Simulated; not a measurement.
## Run report: C4HSi4, geometry relaxation (part 3 of 4)

C4HSi4 (slab, 9 atoms in the cell); DFT PBEsol, scalar-relativistic, plane waves, PAW, spin-polarised; cutoff 420 eV, 9×9×1 k-mesh, Gaussian smearing of 0.05 eV, collinear spins. The structure derives from an entry of the Crystallography Open Database. The input holds or restrains some coordinates. It belongs to a series of runs on one base structure; here: H put at a top Si site.

Geometry of the input (Å; fractional positions):
```
3.0806  0.0000  0.0000
0.0000  3.0806  0.0000
0.0000  0.0000  26.6241
C  0.0000  0.5000  0.3193
Si 0.5000  0.5000  0.3602
C  0.5000  0.0000  0.4011
Si 0.0000  0.0000  0.4420
C  0.0000  0.5000  0.4831
Si 0.5000  0.5000  0.5238
C  0.5000  0.0000  0.5646
Si 0.0000  0.0000  0.6062
H  0.0000  0.0000  0.6595
```

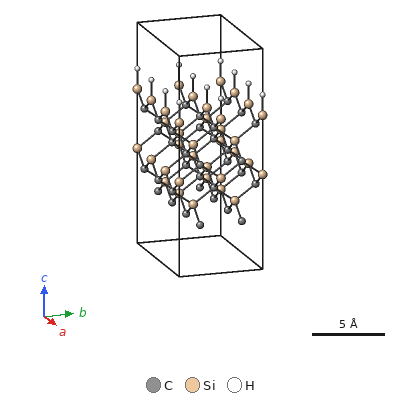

**Figure 1.** The geometry at step 3 of the log (ball-and-stick view of the 3 × 2 repeat of the cell, with the vacuum cut short, seen slightly off an axis).

**Output, continued**
```
SCF iter  41: F=—  HF=-3484.747204 eV  |F-HF|=—  |Δ(HF+E_count)|=   5.23e-6  Δρ=1.81e-5 (↑1.02e-5 ↓1.81e-5)  dr2=8.35e-6  dr2_m=1.19e-7  M=0.814 μB ∫|m|=0.843 μB  ethr=6.82e-8  p=0.179 e·Å  D=1.28e-1 V/Å  ΔV_dip=-3.42 eV  dr2_dipole=2.61e-7  V_vac-E_F(+/−)=3.30/6.72 eV  ⟨swp⟩=15.1  Hψ=12610  notcnv=0
SCF iter  42: F=-3484.747202 eV  HF=-3484.747203 eV  |F-HF|=3.43e-7  |Δ(HF+E_count)|=   1.18e-6  Δρ=6.89e-6 (↑6.89e-6 ↓3.16e-6)  dr2=3.92e-7  dr2_m=1.81e-8  M=0.814 μB ∫|m|=0.842 μB  ethr=2.53e-8  p=0.179 e·Å  D=1.28e-1 V/Å  ΔV_dip=-3.42 eV  dr2_dipole=1.76e-8  V_vac-E_F(+/−)=3.30/6.72 eV  ⟨swp⟩=13.9  Hψ=11231  notcnv=0
SCF iter  43: F=-3484.747202 eV  HF=-3484.747203 eV  |F-HF|=3.43e-7  |Δ(HF+E_count)|=  3.18e-12  Δρ=6.89e-6 (↑6.89e-6 ↓3.16e-6)  dr2=3.92e-7  dr2_m=1.81e-8  M=0.814 μB ∫|m|=0.842 μB  ethr=1.19e-9  p=0.179 e·Å  D=1.28e-1 V/Å  ΔV_dip=-3.42 eV  dr2_dipole=1.76e-8  V_vac-E_F(+/−)=3.30/6.72 eV  ⟨swp⟩=9.5  Hψ=10221  notcnv=0
at 8 of the mixer's solves, the last at iteration 26, it left a direction of its history that read negative out of its fit and stepped the other way along it
the search or the solves at the SCF's close seem to have found levels that the self-consistency loop had missed (the run counts 2). By its estimate they hold under 1e-12 electrons; where the run keeps them, the occupations were computed again with them
SCF 1 converged in 43 iterations: F = -3484.747202 eV  dr2 = 3.92e-7
  greatest PAW one-centre occupation: 0.716 electrons in one spin orbital (limit 2), on the C atom at site 0 (counted from 0), in its partial waves of l = 0
relax step   1: F+E_penalty+E_count = -3484.74720233 eV  Δ(F+E_penalty+E_count) = +0.000e0 eV  max|allowed force component| = 2.731e0 eV/Å  Δτ_max = 0.0000 Å  (43 SCF iters, dr2 threshold 2.25e-5 eV, accepted)
Initial density: handed on by an earlier stage of this run
Starting moments: Σ|m| = 1 μB on 1 of 9 sites; this step starts from the density that it was given
Initial wavefunctions: those handed on with the density
iter 1 solved again at ethr=1.10e-4 eV; its pass at ethr=3.10e-3 eV (dr2=3.62e-2 eV) is discarded
SCF iter   1: F=—  HF=-3484.842884 eV  |F-HF|=—  |Δ(HF+E_count)|=         —  Δρ=1.18e-3 (↑1.11e-3 ↓1.18e-3)  dr2=3.85e-2  dr2_m=7.95e-5  M=0.837 μB ∫|m|=0.863 μB  β_m=1.20  ethr=1.10e-4  p=0.179 e·Å  D=1.28e-1 V/Å  ΔV_dip=-3.42 eV  dr2_dipole=1.33e-2  V_vac-E_F(+/−)=3.32/6.74 eV  ⟨swp⟩=1.9  Hψ=4362  notcnv=0  defer=188
efield: sawtooth ramp at fractional position 0.9694 (handed on by an earlier solve), width 0.0400; the density the first Hamiltonian is built on has a dipole p = 0.179 e·Å; the dipole correction subtracts the counter field D = 1.28e-1 V/Å, which shifts the + side's vacuum level by -3.42 eV against the − side's; the planar-averaged density in the ramp window peaks in size at 1.6e-6 e/Å³
preconditioner: auto → LDOS  [metal: Δε(μ)=0.013 eV  Ē_g=10.711 eV  σ=0.050 eV  W_gap=0.15  n_scr=16 (ndim 8)  ℏωp=13.4 eV  f_vac=0.566  D(μ)=1.59/eV (n_scr^D=8)]
spin=Collinear: LDOS preconditioning applied to the charge; magnetization (m = ρ↑ − ρ↓) channel mixes plain (no charge-response kernel on spin).
SCF iter   2: F=—  HF=-3484.840242 eV  |F-HF|=—  |Δ(HF+E_count)|=   2.64e-3  Δρ=7.46e-4 (↑7.46e-4 ↓7.17e-4)  dr2=1.91e-2  dr2_m=6.77e-6  M=0.834 μB ∫|m|=0.861 μB  β_m=0.48  ethr=1.10e-4  p=0.176 e·Å  D=1.26e-1 V/Å  ΔV_dip=-3.36 eV  dr2_dipole=7.68e-3  V_vac-E_F(+/−)=3.37/6.73 eV  ⟨swp⟩=1.4  Hψ=1154  notcnv=0  defer=188
density mixer auto → msr1: a metal under ldos (density of states about μ 0.58 of a free-electron gas's, 16 screened modes)
SCF iter   3: F=—  HF=-3484.838590 eV  |F-HF|=—  |Δ(HF+E_count)|=   1.65e-3  Δρ=3.39e-4 (↑3.39e-4 ↓3.08e-4)  dr2=2.26e-4  dr2_m=2.08e-4  M=0.817 μB ∫|m|=0.847 μB  β_m=0.53  ethr=5.79e-5  p=0.169 e·Å  D=1.21e-1 V/Å  ΔV_dip=-3.23 eV  dr2_dipole=5.29e-5  V_vac-E_F(+/−)=3.47/6.70 eV  ⟨swp⟩=2.0  Hψ=1405  notcnv=0  defer=188
SCF iter   4: F=—  HF=-3484.838861 eV  |F-HF|=—  |Δ(HF+E_count)|=   2.71e-4  Δρ=2.32e-4 (↑1.81e-4 ↓2.32e-4)  dr2=5.05e-4  dr2_m=8.88e-5  M=0.809 μB ∫|m|=0.839 μB  β_m=0.53  ethr=6.85e-7  p=0.169 e·Å  D=1.21e-1 V/Å  ΔV_dip=-3.22 eV  dr2_dipole=2.18e-4  V_vac-E_F(+/−)=3.48/6.70 eV  ⟨swp⟩=2.6  Hψ=2239  notcnv=0  defer=190
SCF iter   5: F=—  HF=-3484.838970 eV  |F-HF|=—  |Δ(HF+E_count)|=   1.08e-4  Δρ=1.24e-4 (↑8.14e-5 ↓1.24e-4)  dr2=4.03e-4  dr2_m=1.64e-5  M=0.807 μB ∫|m|=0.836 μB  β_m=0.74  ethr=6.85e-7  p=0.170 e·Å  D=1.21e-1 V/Å  ΔV_dip=-3.23 eV  dr2_dipole=1.71e-4  V_vac-E_F(+/−)=3.48/6.71 eV  ⟨swp⟩=2.8  Hψ=1805  notcnv=0  defer=190
SCF iter   6: F=-3484.838955 eV  HF=-3484.838979 eV  |F-HF|=2.46e-5  |Δ(HF+E_count)|=   9.56e-6  Δρ=4.02e-5 (↑4.02e-5 ↓3.85e-5)  dr2=2.69e-5  dr2_m=1.87e-7  M=0.808 μB ∫|m|=0.837 μB  ethr=3.03e-7  p=0.170 e·Å  D=1.22e-1 V/Å  ΔV_dip=-3.24 eV  dr2_dipole=3.56e-6  V_vac-E_F(+/−)=3.48/6.72 eV  ⟨swp⟩=25.1  Hψ=15605  notcnv=0
the search or the solves at the SCF's close seem to have found levels that the self-consistency loop had missed (the run counts 5). By its estimate they hold under 1e-12 electrons; where the run keeps them, the occupations were computed again with them
SCF 2 converged in 6 iterations: F = -3484.838955 eV  dr2 = 2.69e-5
[... from here on the iterations of each SCF are left out, up to the last one ...]
relax step   2: F+E_penalty+E_count = -3484.83895452 eV  Δ(F+E_penalty+E_count) = -9.175e-2 eV  max|allowed force component| = 1.019e0 eV/Å  Δτ_max = 0.0412 Å  (6 SCF iters, dr2 threshold 1.00e-4 eV, accepted)
efield: sawtooth ramp at fractional position 0.9694 (handed on by an earlier solve), width 0.0400; the density the first Hamiltonian is built on has a dipole p = 0.170 e·Å; the dipole correction subtracts the counter field D = 1.22e-1 V/Å, which shifts the + side's vacuum level by -3.24 eV against the − side's; the planar-averaged density in the ramp window peaks in size at 1.6e-6 e/Å³
preconditioner: auto → LDOS  [metal: Δε(μ)=0.026 eV  Ē_g=10.742 eV  σ=0.050 eV  W_gap=0.29  n_scr=16 (ndim 8)  ℏωp=13.4 eV  f_vac=0.565  D(μ)=1.38/eV (n_scr^D=8)]
spin=Collinear: LDOS preconditioning applied to the charge; magnetization (m = ρ↑ − ρ↓) channel mixes plain (no charge-response kernel on spin).
density mixer auto → msr1: a metal under ldos (density of states about μ 0.58 of a free-electron gas's, 16 screened modes)
the search or the solves at the SCF's close seem to have found levels that the self-consistency loop had missed (the run counts 2). By its estimate they hold under 1e-12 electrons; where the run keeps them, the occupations were computed again with them
SCF 3 converged in 6 iterations: F = -3484.858911 eV  dr2 = 2.80e-5
relax step   3: F+E_penalty+E_count = -3484.85891141 eV  Δ(F+E_penalty+E_count) = -1.996e-2 eV  max|allowed force component| = 4.025e-2 eV/Å  Δτ_max = 0.0207 Å  (6 SCF iters, dr2 threshold 6.49e-5 eV, accepted)
efield: sawtooth ramp at fractional position 0.9694 (handed on by an earlier solve), width 0.0400; the density the first Hamiltonian is built on has a dipole p = 0.164 e·Å; the dipole correction subtracts the counter field D = 1.18e-1 V/Å, which shifts the + side's vacuum level by -3.14 eV against the − side's; the planar-averaged density in the ramp window peaks in size at 1.3e-6 e/Å³
preconditioner: auto → none  [insulator: Δε(μ)=0.074 eV  Ē_g=10.765 eV  σ=0.050 eV  W_gap=0.70  n_scr=16 (ndim 8)  ℏωp=13.4 eV  f_vac=0.564  D(μ)=1.10/eV (n_scr^D=6)  ε∞_Penn≈2.6]
density mixer auto → broyden: gapped, with few screened modes (density of states about μ 0.58 of a free-electron gas's, 16 screened modes)
SCF 4 converged in 7 iterations: F = -3484.858948 eV  dr2 = 1.56e-9
relax step   4: F+E_penalty+E_count = -3484.85894812 eV  Δ(F+E_penalty+E_count) = -3.672e-5 eV  max|allowed force component| = 4.235e-2 eV/Å  Δτ_max = 0.0000 Å  (7 SCF iters, accepted)
SCF iter   1: F=—  HF=-3484.859054 eV  |F-HF|=—  |Δ(HF+E_count)|=         —  Δρ=2.18e-4 (↑1.82e-4 ↓2.18e-4)  dr2=4.55e-4  dr2_m=2.53e-5  M=0.793 μB ∫|m|=0.825 μB  β_m=1.20  ethr=5.50e-5  p=0.165 e·Å  D=1.18e-1 V/Å  ΔV_dip=-3.14 eV  dr2_dipole=4.20e-5  V_vac-E_F(+/−)=3.60/6.73 eV  ⟨swp⟩=2.0  Hψ=2378  notcnv=0  defer=170
efield: sawtooth ramp at fractional position 0.9694 (handed on by an earlier solve), width 0.0400; the density the first Hamiltonian is built on has a dipole p = 0.165 e·Å; the dipole correction subtracts the counter field D = 1.18e-1 V/Å, which shifts the + side's vacuum level by -3.14 eV against the − side's; the planar-averaged density in the ramp window peaks in size at 1.3e-6 e/Å³
preconditioner: auto → none  [insulator: Δε(μ)=0.075 eV  Ē_g=10.762 eV  σ=0.050 eV  W_gap=0.71  n_scr=16 (ndim 8)  ℏωp=13.4 eV  f_vac=0.564  D(μ)=1.09/eV (n_scr^D=6)  ε∞_Penn≈2.6]
SCF iter   2: F=—  HF=-3484.859369 eV  |F-HF|=—  |Δ(HF+E_count)|=   3.15e-4  Δρ=2.39e-4 (↑1.44e-4 ↓2.39e-4)  dr2=6.11e-3  dr2_m=2.55e-5  M=0.780 μB ∫|m|=0.816 μB  β_m=1.20  ethr=1.38e-6  p=0.161 e·Å  D=1.16e-1 V/Å  ΔV_dip=-3.08 eV  dr2_dipole=2.81e-3  V_vac-E_F(+/−)=3.65/6.72 eV  ⟨swp⟩=2.1  Hψ=2182  notcnv=0  defer=166  κ⁻¹=1.0e0(r=1)
density mixer auto → broyden: gapped, with few screened modes (density of states about μ 0.57 of a free-electron gas's, 16 screened modes)
SCF iter   3: F=—  HF=-3484.859072 eV  |F-HF|=—  |Δ(HF+E_count)|=   2.97e-4  Δρ=1.26e-4 (↑9.75e-5 ↓1.26e-4)  dr2=6.92e-4  dr2_m=2.53e-6  M=0.795 μB ∫|m|=0.826 μB  β_m=1.20  ethr=1.38e-6  p=0.165 e·Å  D=1.18e-1 V/Å  ΔV_dip=-3.15 eV  dr2_dipole=2.25e-4  V_vac-E_F(+/−)=3.60/6.74 eV  ⟨swp⟩=1.9  Hψ=1341  notcnv=0  defer=166  κ⁻¹=1.2e-2(r=2)
SCF iter   4: F=—  HF=-3484.859034 eV  |F-HF|=—  |Δ(HF+E_count)|=   3.81e-5  Δρ=7.92e-5 (↑7.43e-5 ↓7.92e-5)  dr2=8.37e-5  dr2_m=1.72e-7  M=0.791 μB ∫|m|=0.823 μB  β_m=1.20  ethr=1.38e-6  p=0.164 e·Å  D=1.18e-1 V/Å  ΔV_dip=-3.13 eV  dr2_dipole=1.45e-5  V_vac-E_F(+/−)=3.60/6.73 eV  ⟨swp⟩=1.9  Hψ=1197  notcnv=0  defer=166  κ⁻¹=9.1e-4(r=3)
SCF iter   5: F=—  HF=-3484.859035 eV  |F-HF|=—  |Δ(HF+E_count)|=   4.89e-7  Δρ=2.69e-5 (↑2.59e-5 ↓2.69e-5)  dr2=1.95e-5  dr2_m=1.53e-7  M=0.792 μB ∫|m|=0.824 μB  β_m=1.20  ethr=2.54e-7  p=0.165 e·Å  D=1.18e-1 V/Å  ΔV_dip=-3.14 eV  dr2_dipole=7.48e-6  V_vac-E_F(+/−)=3.60/6.74 eV  ⟨swp⟩=2.6  Hψ=1934  notcnv=0  defer=166  κ⁻¹=2.0e-4(r=4)
SCF iter   6: F=—  HF=-3484.859034 eV  |F-HF|=—  |Δ(HF+E_count)|=   4.90e-7  Δρ=1.30e-5 (↑1.30e-5 ↓1.25e-5)  dr2=9.24e-7  dr2_m=2.97e-9  M=0.792 μB ∫|m|=0.824 μB  β_m=1.20  ethr=5.92e-8  p=0.165 e·Å  D=1.18e-1 V/Å  ΔV_dip=-3.14 eV  dr2_dipole=1.69e-7  V_vac-E_F(+/−)=3.60/6.74 eV  ⟨swp⟩=1.0  Hψ=1118  notcnv=0  defer=166  κ⁻¹=2.6e-5(r=5)
SCF iter   7: F=—  HF=-3484.859034 eV  |F-HF|=—  |Δ(HF+E_count)|=   1.19e-8  Δρ=5.52e-6 (↑5.34e-6 ↓5.52e-6)  dr2=1.50e-7  dr2_m=3.63e-10  M=0.792 μB ∫|m|=0.824 μB  β_m=1.20  ethr=2.80e-9  p=0.165 e·Å  D=1.18e-1 V/Å  ΔV_dip=-3.14 eV  dr2_dipole=2.05e-9  V_vac-E_F(+/−)=3.60/6.74 eV  ⟨swp⟩=2.1  Hψ=1872  notcnv=0  defer=166  κ⁻¹=5.7e-6(r=6)
iter 8 did not close the SCF: its close was put off until two iterations running show no level that it waits for move by more than its bar (scf_convergence_deferred on its scf_iter line)
SCF iter   8: F=-3484.859034 eV  HF=-3484.859034 eV  |F-HF|=2.78e-8  |Δ(HF+E_count)|=   1.38e-8  Δρ=1.29e-6 (↑1.27e-6 ↓1.29e-6)  dr2=2.92e-8  dr2_m=1.30e-10  M=0.792 μB ∫|m|=0.824 μB  β_m=1.20  ethr=3.03e-10  p=0.165 e·Å  D=1.18e-1 V/Å  ΔV_dip=-3.14 eV  dr2_dipole=8.30e-9  V_vac-E_F(+/−)=3.60/6.74 eV  ⟨swp⟩=17.8  Hψ=10710  notcnv=0  κ⁻¹=8.7e-7(r=7)
iter 9 did not close the SCF: its close was put off until two iterations running show no level that it waits for move by more than its bar (scf_convergence_deferred on its scf_iter line)
SCF iter   9: F=-3484.859034 eV  HF=-3484.859034 eV  |F-HF|=9.59e-9  |Δ(HF+E_count)|=   1.98e-9  Δρ=5.38e-7 (↑4.62e-7 ↓5.38e-7)  dr2=7.65e-9  dr2_m=4.12e-11  M=0.792 μB ∫|m|=0.824 μB  β_m=1.20  ethr=8.86e-11  p=0.165 e·Å  D=1.18e-1 V/Å  ΔV_dip=-3.14 eV  dr2_dipole=3.30e-9  V_vac-E_F(+/−)=3.60/6.74 eV  ⟨swp⟩=8.5  Hψ=8158  notcnv=0  κ⁻¹=5.3e-8(r=8)
SCF iter  10: F=-3484.859034 eV  HF=-3484.859034 eV  |F-HF|=1.47e-9  |Δ(HF+E_count)|=  2.59e-11  Δρ=2.54e-7 (↑2.46e-7 ↓2.54e-7)  dr2=1.36e-9  dr2_m=5.83e-12  M=0.792 μB ∫|m|=0.824 μB  ethr=2.32e-11  p=0.165 e·Å  D=1.18e-1 V/Å  ΔV_dip=-3.14 eV  dr2_dipole=4.47e-10  V_vac-E_F(+/−)=3.60/6.74 eV  ⟨swp⟩=7.8  Hψ=7400  notcnv=0
SCF 5 converged in 10 iterations: F = -3484.859034 eV  dr2 = 1.36e-9
relax step   5: F+E_penalty+E_count = -3484.85903419 eV  Δ(F+E_penalty+E_count) = -8.607e-5 eV  max|allowed force component| = 9.289e-3 eV/Å  Δτ_max = 0.0043 Å  (10 SCF iters, accepted)
```

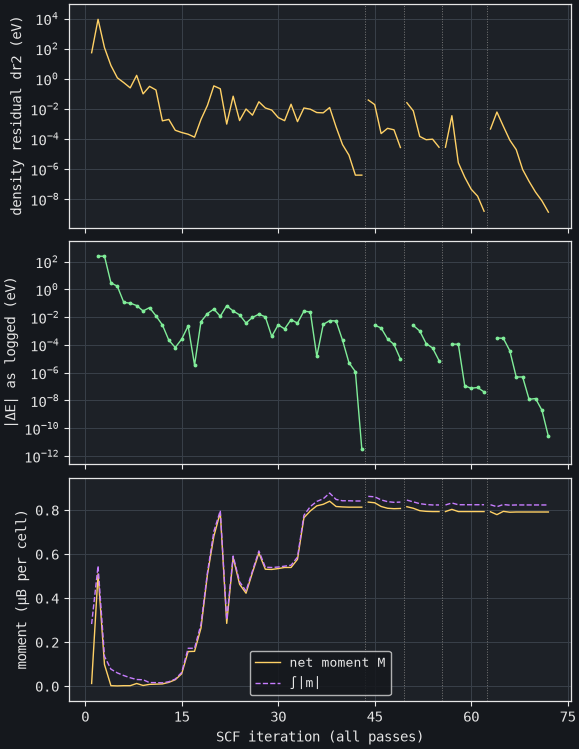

**Figure 2.** Convergence of the self-consistent field: density residual dr2, size of the energy change and magnetic moment against the SCF iteration. The dotted lines part the SCF passes of the relaxation: geometry steps, rejected trials and re-solves on a re-selected basis. The 5 passes take 6 to 43 iterations each, 72 in all. The net moment goes from 0.0 to 0.8 μB per cell.

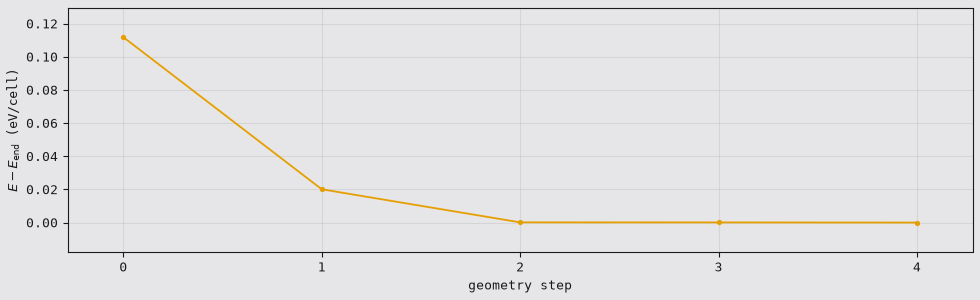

**Figure 3.** Progress of the restrained relaxation, step by step (the first geometry is step 0 here and step 1 in the log).

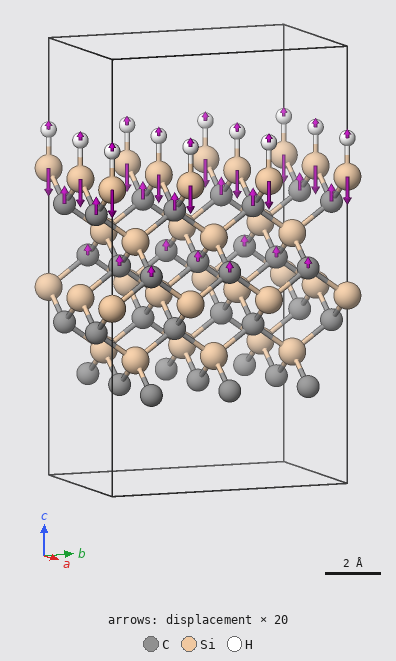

**Figure 4.** The starting structure with the displacements as pink arrows, magnified 20 times (ball-and-stick view of the 2 × 3 repeat of the cell, with the vacuum cut short, seen slightly off an axis). The energy falls by 0.112 eV per cell of the calculation in 4 geometry steps. Largest force component left free by the constraints: 2.7 eV/Å at the start, 0.0093 eV/Å at the end. The atom that moves furthest is Si8 (0.053 Å). Largest moves by element: Si 0.053 Å, C 0.034 Å, H 0.017 Å. The cell doesn't change. Distances before and after: Si8–H9 1.420 → 1.490 Å, C7–Si8 1.898 → 1.849 Å, Si6–C7 1.883 → 1.901 Å, Si4–C5 1.889 → 1.902 Å. Among the angles that change: Si8–C7–Si8 108.5° → 112.9°, C7–Si8–C7 108.5° → 112.9°, C7–Si8–H9 125.8° → 123.6°. (Atoms are counted from 1 in the order of the input.)

```
WARN: The output density's exchange-correlation potential varies sharply where the density is thin. Do not read a vacuum level from v_tot or v_xc, or from such a field of the output density. On a cell that repeats whose density bears no net charge and no dipole along the vacuum's axis use v_es (v_loc + v_h of the components); under efield.dipole_correction with no amplitude use v_es + v_field, which holds any external_charges[].barrier, or the levels of the report's work_function block, which leave it out; under a non-zero efield.amplitude the vacuum is tilted and has no level; on a cell that repeats and bears such a dipole with no correction it is tilted too, and efield.dipole_correction with no amplitude gives each side of its ramp a level where efield: is served; in a cell that repeats whose density bears a net charge (total_charge, or a fill off its count) it is curved and has none; of a slab under crystal.periodic whose density bears no net charge use v_es, which has a level on each side, short of where the two are joined; of another it falls or rises all the way out and has none; of a slab beside external_charges read slab_vacuum_level instead, which it has where they leave it neutral. The grid or the basis barely resolves most such structure, and the values can differ between equally converged runs; as a rule a tighter scf.convergence.dr2_threshold does not remove it. Where the density itself ripples (under the LDA too) a higher basis.ecutwfc lessens it. The files hold the spikes' plane waves up to the density's cutoff. Files: v_tot_of_output_density and the like, and their columns of v_z.tsv (output.write_potential); v_xc_of_output_density and the like, and their columns of v_comp_z.tsv (output.write_potential_components). Measured: with its Gaussian average of σ = 0.25 Å subtracted twice, the exchange-correlation potential is over 0.1 eV at 436 of the grid points where the equally averaged density (valence and model cores) is under 1e-3 e/Å³, and 0.439 eV at the most among them, at an averaged density of 2.4e-8 e/Å³. The input density's (outcome.potential() and, of a run that writes arrays, v_tot and v_xc) is over 0.1 eV, so measured, at 177 points of its own thin density, 0.347 eV at the most. See output.write_potential in the manual, Limitations
SCF converged after 10 iterations
Stability not checked: this state was not tested for a lower state beside it, because the mixer in use, unlike msr1, does not test its closes by its own steps (another_mixer; see scf.mixing.algorithm and scf.lower_state_search)
Magnetization: 0.7919 μB (16.8960 up, 16.1040 down)
Absolute magnetization: 0.8241 μB (∫|ρ↑−ρ↓|, with the PAW one-centre terms)
Spin contamination: 0.0268 ħ² per cell (⟨S²⟩ above its minimum at these occupations)
Per-site moments (μB) at R_I (Å): [(0.3871297288034386, 0.7781758736129973), (0.015865106726795912, 0.7781758736129973), (0.04580048660527586, 0.7781758742470704), (0.005906091204970255, 0.7781758742470704), (0.0040842025674389755, 0.7728568953161071), (0.0004134656176933776, 0.7728568953161071), (0.0007819597707220588, 0.7625605947759365), (-2.758793955411554e-5, 0.6147625770641433), (-0.00010999406192943202, 0.6147625770641433)]
Free energy (F): -3484.859034 eV
Harris-Foulkes:  -3484.859034 eV  (|F-HF|=1.47e-9)
Internal energy: -3484.857691 eV  (E = F + TS)
E sigma→0 (E₀):  -3484.858363 eV
Entropy (-TS):   -0.001343 eV (-0.149 meV/atom)
Fermi energy:    0.143594 eV
Dipole field:    D = 0.117914 V/Å  (p = 0.164648 e·Å, saw-weighted, corrected)
```

Cost: the PBEsol relaxation behind this (9 atoms in its input) took 3 min of wall time on 2 threads of Intel Xeon 6975P-C (Granite Rapids), with a peak memory of 0.97 GiB. Launch command: `dft run input.yaml --threads 2 --pin off --max-ram 5120MiB --backend cpu --events-out ev --progress --plain --runs-dir out`. The host was shared, so the time is rough. The program was a development build.
